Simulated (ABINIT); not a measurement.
Positron calculation of GaAs (part 1 of 2)

GaAs (P6₃mc, 4 atoms in the cell), computed with Kohn-Sham DFT of a periodic cell, LDA, JTH PAW LDA v2.0, no spin polarisation (ABINIT 10.8.3).

The structure derives from a Materials Project entry. The run did not end well.

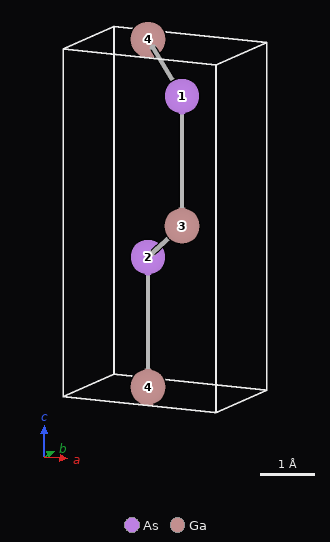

*The structure (ball-and-stick view of the cell of the calculation, seen slightly off an axis; atoms are numbered from 1 in the order of the input).*

Near neighbours in the crystal (not all of them lie inside the picture): As has 4 Ga at 2.45 to 2.46 Å; Ga has 4 As at 2.45 to 2.46 Å.

## Input file
```
# Datasets
ndtset 2

# Pseudopotentials
pp_dirpath "./"
pseudos "As.LDA_PW-JTH.xml, Ga.LDA_PW-JTH.xml"

# Structure
acell 7.5467921916 7.5467921915 12.445942596
rprim
     1.0000000000     0.0000000000     0.0000000000
    -0.5000000000     0.8660254038     0.0000000000
     0.0000000000     0.0000000000     1.0000000000
ntypat 2
znucl 33 31
natom 4
typat 1 1 2 2
xred
            2/3            1/3   0.8740159000
            1/3            2/3   0.3740159000
            2/3            1/3   0.4999841000
            1/3            2/3   0.9999841000

# Plane-wave basis
ecut 12.0
pawecutdg 24.0

# Exchange and correlation
ixc 7

# SCF cycle
nstep 80

# Output
iomode 3
prteig 0
prtebands 0
prtwf 0

# Dataset 1: electrons
kptopt1 1
ngkpt1 6 6 3
nshiftk1 1
shiftk1 0.0 0.0 0.0
nband1 34
occopt1 3
tsmear1 0.00183747
tolvrs1 1.0e-10
prtden1 1

# Dataset 2: positron in the electrons' density
positron2 1
ixcpositron2 3
getden2 1
kptopt2 0
nkpt2 1
kpt2 0.0 0.0 0.0
nband2 1
occopt2 2
occ2 1.0
posocc2 1.0
toldfe2 1.0e-9
optforces2 0
optstress2 0
prtden2 0
```

Run on 1 thread of Arm Neoverse V2, 24 GiB of memory available, shared host.

Run as:
```bash
abinit run.abi > log 2>&1
```

## The program's output
```
.Version 10.8.3 of ABINIT
 DATASET    1 : space group P6_3 m c (#186); Bravais hP (primitive hexag.)
================================================================================
 Values of the parameters that define the memory need for DATASET  1.
     intxc =       0    ionmov =       0      iscf =      17    lmnmax =      18
     lnmax =       6     mgfft =      40  mpssoang =       3    mqgrid =    3001
     natom =       4  nloc_mem =       2    nspden =       1   nspinor =       1
    nsppol =       1      nsym =      12    n1xccc =       1    ntypat =       2
    occopt =       3   xclevel =       1
       mpw =        1230          nfft =       23040          nkpt =          14
 PAW method is used; the additional fine FFT grid is defined by:
   mgfftf=        60    nfftf =     77760
================================================================================
================================================================================

 DATASET    2 : space group P6_3 m c (#186); Bravais hP (primitive hexag.)
================================================================================
 Values of the parameters that define the memory need for DATASET  2.
     intxc =       0    ionmov =       0      iscf =      17    lmnmax =      18
     lnmax =       6     mgfft =      40  mpssoang =       3    mqgrid =    3001
     natom =       4  nloc_mem =       2    nspden =       1   nspinor =       1
    nsppol =       1      nsym =      12    n1xccc =       1    ntypat =       2
    occopt =       2   xclevel =       1
       mpw =         613          nfft =       23040          nkpt =           1
 PAW method is used; the additional fine FFT grid is defined by:
   mgfftf=        60    nfftf =     77760
================================================================================
================================================================================

--------------------------------------------------------------------------------
------------- Echo of variables that govern the present computation ------------
--------------------------------------------------------------------------------
 -outvars: echo values of preprocessed input variables --------
            acell      7.5467921916E+00  7.5467921915E+00  1.2445942596E+01 Bohr
              amu      7.49215900E+01  6.97230000E+01
             ecut      1.20000000E+01 Hartree
           getden1          0
           getden2          1
              ixc           7
      ixcpositron1          1
      ixcpositron2          3
           jdtset        1    2
           kptopt1          1
           kptopt2          0
         kptrlatt        6    0    0      0    6    0      0    0    3
          kptrlen1     3.73378278E+01
          kptrlen2     3.00000000E+01
            natom           4
            nband1         34
            nband2          1
           ndtset           2
            ngfft          24      24      40
          ngfftdg          36      36      60
             nkpt1         14
             nkpt2          1
            nstep          80
             nsym          12
           ntypat           2
           occopt1          3
           occopt2          2
        optforces1          2
        optforces2          0
        optstress1          1
        optstress2          0
        pawecutdg      2.40000000E+01 Hartree
         positron1          0
         positron2          1
           prtden1          1
           prtden2          0
        prtebands           0
           prteig           0
            prtwf           0
            rprim      1.0000000000E+00  0.0000000000E+00  0.0000000000E+00
                      -5.0000000000E-01  8.6602540380E-01  0.0000000000E+00
                       0.0000000000E+00  0.0000000000E+00  1.0000000000E+00
           shiftk1     0.00000000E+00  0.00000000E+00  0.00000000E+00
           shiftk2     5.00000000E-01  5.00000000E-01  5.00000000E-01
          spgroup         186
           toldfe1     0.00000000E+00 Hartree
           toldfe2     1.00000000E-09 Hartree
           tolvrs1     1.00000000E-10
           tolvrs2     0.00000000E+00
           tsmear1     1.83747000E-03 Hartree
           tsmear2     1.00000000E-02 Hartree
            typat      1  1  2  2
           useylm           1
           xangst      1.9967952203E+00  1.1528502579E+00  5.7563641473E+00
                       1.7639794586E-11  2.3057005159E+00  2.4633095545E+00
                       1.9967952203E+00  1.1528502579E+00  3.2929498736E+00
                       1.7639794586E-11  2.3057005159E+00  6.5860044664E+00
            xcart      3.7733960958E+00  2.1785712517E+00  1.0877951719E+01
                       3.3334380686E-11  4.3571425034E+00  4.6549804214E+00
                       3.7733960958E+00  2.1785712517E+00  6.2227734075E+00
                       3.3334380686E-11  4.3571425034E+00  1.2445744706E+01
             xred      6.6666666667E-01  3.3333333333E-01  8.7401590000E-01
                       3.3333333333E-01  6.6666666667E-01  3.7401590000E-01
                       6.6666666667E-01  3.3333333333E-01  4.9998410000E-01
                       3.3333333333E-01  6.6666666667E-01  9.9998410000E-01
            znucl       33.00000   31.00000

================================================================================

 chkinp: Checking input parameters for consistency, jdtset=   1.

 chkinp: Checking input parameters for consistency, jdtset=   2.

================================================================================
== DATASET  1 ==================================================================

--- !DatasetInfo
iteration_state: {dtset: 1, }
dimensions: {natom: 4, nkpt: 14, mband: 34, nsppol: 1, nspinor: 1, nspden: 1, mpw: 1230, }
cutoff_energies: {ecut:  12.0, pawecutdg:  24.0, }
electrons: {nelect:   5.60000000E+01, charge:   0.00000000E+00, occopt:   3.00000000E+00, tsmear:   1.83747000E-03, }
meta: {optdriver: 0, ionmov: 0, optcell: 0, iscf: 17, paral_kgb: 0, }
...

 Exchange-correlation functional for the present dataset will be:
  LDA: Perdew-Wang 92 LSD fit to Ceperley-Alder data - ixc=7
  J.P.Perdew and Y.Wang, PRB 45, 13244 (1992)

 Real(R)+Recip(G) space primitive vectors, cartesian coordinates (Bohr,Bohr^-1):
 R(1)=  7.5467922  0.0000000  0.0000000  G(1)=  0.1325066  0.0765027  0.0000000
 R(2)= -3.7733961  6.5357138  0.0000000  G(2)=  0.0000000  0.1530055  0.0000000
 R(3)=  0.0000000  0.0000000 12.4459426  G(3)=  0.0000000  0.0000000  0.0803475
 Unit cell volume ucvol=  6.1387961E+02 bohr^3
 Angles (23,13,12)=  9.00000000E+01  9.00000000E+01  1.20000000E+02 degrees

 Coarse grid specifications (used for wave-functions):

 getcut: wavevector=  0.0000  0.0000  0.0000  ngfft=  24  24  40
         ecut(hartree)=     12.000   => boxcut(ratio)=   2.03936

 Fine grid specifications (used for densities):

 getcut: wavevector=  0.0000  0.0000  0.0000  ngfft=  36  36  60
         ecut(hartree)=     24.000   => boxcut(ratio)=   2.16306

--- Pseudopotential description ------------------------------------------------
- pspini: atom type   1  psp file is ./As.LDA_PW-JTH.xml
 Pseudopotential format is: paw10
 basis_size (lnmax)=  6 (lmn_size= 18), orbitals=   0   0   1   1   2   2
 Spheres core radius: rc_sph= 2.10391912
 Shapefunction is BESSEL type: shapef(r,l)=aa(1,l)*jl(q(1,l)*r)+aa(2,l)*jl(q(2,l)*r)
 Radius for shape functions =  1.70360438
 Compensation charge density is not taken into account in XC energy/potential

- pspini: atom type   2  psp file is ./Ga.LDA_PW-JTH.xml
 Pseudopotential format is: paw10
 basis_size (lnmax)=  6 (lmn_size= 18), orbitals=   0   0   1   1   2   2
 Spheres core radius: rc_sph= 2.10359248
 Shapefunction is BESSEL type: shapef(r,l)=aa(1,l)*jl(q(1,l)*r)+aa(2,l)*jl(q(2,l)*r)
 Radius for shape functions =  1.80829011
 Compensation charge density is not taken into account in XC energy/potential

   4.96193974E+03                                ecore*ucvol(ha*bohr**3)
--------------------------------------------------------------------------------

================================================================================

--- !BeginCycle
iteration_state: {dtset: 1, }
solver: {iscf: 17, nstep: 80, nline: 4, wfoptalg: 10, }
tolerances: {tolvrs: 1.00E-10, }
...

     iter   Etot(hartree)      deltaE(h)  residm     nres2
 ETOT  1  -386.35384980040    -3.864E+02 2.058E-01 2.102E+00
 ETOT  2  -386.91411242498    -5.603E-01 6.949E-03 3.889E-01
 ETOT  3  -386.91029670002     3.816E-03 5.326E-03 7.372E-02
 ETOT  4  -386.90981383006     4.829E-04 3.724E-04 6.013E-03
 ETOT  5  -386.90982305792    -9.228E-06 1.756E-04 7.636E-04
 ETOT  6  -386.90982519647    -2.139E-06 1.950E-05 1.522E-04
 ETOT  7  -386.90982631502    -1.119E-06 1.032E-05 1.324E-05
 ETOT  8  -386.90982644515    -1.301E-07 4.351E-06 8.186E-07
 ETOT  9  -386.90982645853    -1.338E-08 2.642E-06 1.191E-07
 ETOT 10  -386.90982645807     4.578E-10 1.084E-06 8.856E-09
 ETOT 11  -386.90982645813    -5.406E-11 6.970E-07 8.098E-10
 ETOT 12  -386.90982645813    -5.912E-12 2.718E-07 8.470E-11

 At SCF step   12       nres2   =  8.47E-11 < tolvrs=  1.00E-10 =>converged.

 Cartesian components of stress tensor (hartree/bohr^3)
  sigma(1 1)=  1.30062111E-04  sigma(3 2)=  0.00000000E+00
  sigma(2 2)=  1.30062111E-04  sigma(3 1)=  0.00000000E+00
  sigma(3 3)=  1.33755240E-04  sigma(2 1)= -1.01725273E-13

--- !ResultsGS
iteration_state: {dtset: 1, }
comment   : Summary of ground state results
lattice_vectors:
- [  7.5467922,   0.0000000,   0.0000000, ]
- [ -3.7733961,   6.5357138,   0.0000000, ]
- [  0.0000000,   0.0000000,  12.4459426, ]
lattice_lengths: [   7.54679,    7.54679,   12.44594, ]
lattice_angles: [ 90.000,  90.000, 120.000, ] # degrees, (23, 13, 12)
lattice_volume:   6.1387961E+02
convergence: {deltae: -5.912E-12, res2:  8.470E-11, residm:  2.718E-07, diffor: null, }
etotal    :  -3.86909826E+02
entropy   :   0.00000000E+00
fermie    :   1.65640982E-01
cartesian_stress_tensor: # hartree/bohr^3
- [  1.30062111E-04,  -1.01725273E-13,   0.00000000E+00, ]
- [ -1.01725273E-13,   1.30062111E-04,   0.00000000E+00, ]
- [  0.00000000E+00,   0.00000000E+00,   1.33755240E-04, ]
pressure_GPa:  -3.8628E+00
xred      :
- [  6.6667E-01,   3.3333E-01,   8.7402E-01, As]
- [  3.3333E-01,   6.6667E-01,   3.7402E-01, As]
- [  6.6667E-01,   3.3333E-01,   4.9998E-01, Ga]
- [  3.3333E-01,   6.6667E-01,   9.9998E-01, Ga]
cartesian_forces: # hartree/bohr
- [  7.13586688E-29,  -3.70790520E-28,  -1.53536049E-04, ]
- [ -2.14076006E-28,  -2.05994733E-28,  -1.53536049E-04, ]
- [  7.13586688E-29,  -4.11989467E-29,   1.53536049E-04, ]
- [  7.13586688E-29,   6.17984200E-28,   1.53536049E-04, ]
force_length_stats: {min:   1.53536049E-04, max:   1.53536049E-04, mean:   1.53536049E-04, }
...

 Integrated electronic density in atomic spheres:
 ------------------------------------------------
 Atom  Sphere_radius  Integrated_density
    1        2.10392         12.72051942
    2        2.10392         12.72051942
    3        2.10359         11.09340626
    4        2.10359         11.09340626

================================================================================

 ----iterations are completed or convergence reached----

 Mean square residual over all n,k,spin=   10.825E-10; max=  27.183E-08
 reduced coordinates (array xred) for    4 atoms
       0.666666666667      0.333333333333      0.874015900000
       0.333333333333      0.666666666667      0.374015900000
       0.666666666667      0.333333333333      0.499984100000
       0.333333333333      0.666666666667      0.999984100000
 rms dE/dt=  1.2109E-03; max dE/dt=  2.7754E-03; dE/dt below (all hartree)
    1      -0.000000000000      0.000000000000      0.002775363949
    2       0.000000000000     -0.000000000000      0.002775363949
    3      -0.000000000000     -0.000000000000     -0.001046437758
    4      -0.000000000000     -0.000000000000     -0.001046437758

 cartesian coordinates (angstrom) at end:
    1      1.99679522026188     1.15285025793510     5.75636414729978
    2      0.00000000001764     2.30570051587021     2.46330955452877
    3      1.99679522026188     1.15285025793510     3.29294987363496
    4      0.00000000001764     2.30570051587021     6.58600446640598

 cartesian forces (hartree/bohr) at end:
    1      0.00000000000000    -0.00000000000000    -0.00015353604911
    2     -0.00000000000000    -0.00000000000000    -0.00015353604911
    3      0.00000000000000    -0.00000000000000     0.00015353604911
    4      0.00000000000000     0.00000000000000     0.00015353604911
 frms,max,avg= 8.8644079E-05 1.5353605E-04   0.000E+00  0.000E+00 -6.946E-05 h/b
```
